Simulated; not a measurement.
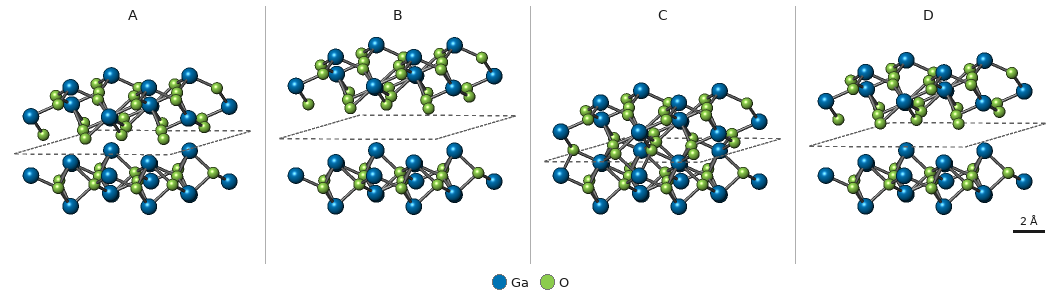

Energy scan for a crystal of Ga2O3 (R-3c), in which the crystal is pulled apart rigidly along the normal of the (0 0 1) plane of the conventional cell, at a cut between a plane of Ga below and one of O above, 0.83 Å apart. One cut stands in each cell, which starts 9.1 Å high; nothing is relaxed, and the dashed outline marks the cut. The picture is a ball-and-stick view of the layers on both sides of the cut, seen from the side, nearly along the cut plane.

Method: DFT PBE, scalar-relativistic, plane waves, PAW. Set-up: plane-wave cutoff 420 eV; k-point mesh 6 × 6 × 3; occupations gaussian; smearing width 0.05 eV; no spin polarisation. Energies (free energies at the smearing named) are counted from the relaxed crystal.

> Rank the frames from lowest to highest energy.

Lowest first: C (the opening 0.00 Å, 0.0 J/m²), A (the opening 1.00 Å, 4.9 J/m²), D (the opening 2.00 Å, 7.6 J/m²), B (the opening 3.00 Å, 8.1 J/m²). Over the whole scan: at the widest opening, 3.00 Å, the energy has risen by 8.1 J/m², and it is still rising, so the work of separation is somewhat larger. The steepest rise lies between 0.50 Å and 1.00 Å, with a mean traction of about 62 GPa. The band gap on the mesh, 2.40 eV in the reference, closes at 1.00 Å, 2.00 Å, 3.00 Å.

Run times: 5 of the runs behind this (PBE single point; inputs of 20 atoms) needed 14 to 83 s of wall time each (median 53 s), on 2 threads of Intel Xeon Platinum 8375C (Ice Lake). Launch command: `dft run input.yaml --threads 2 --pin off --max-ram 5120MiB --backend cpu --events-out ev --progress --plain --runs-dir out`. The hosts were shared, and the program was a development build.
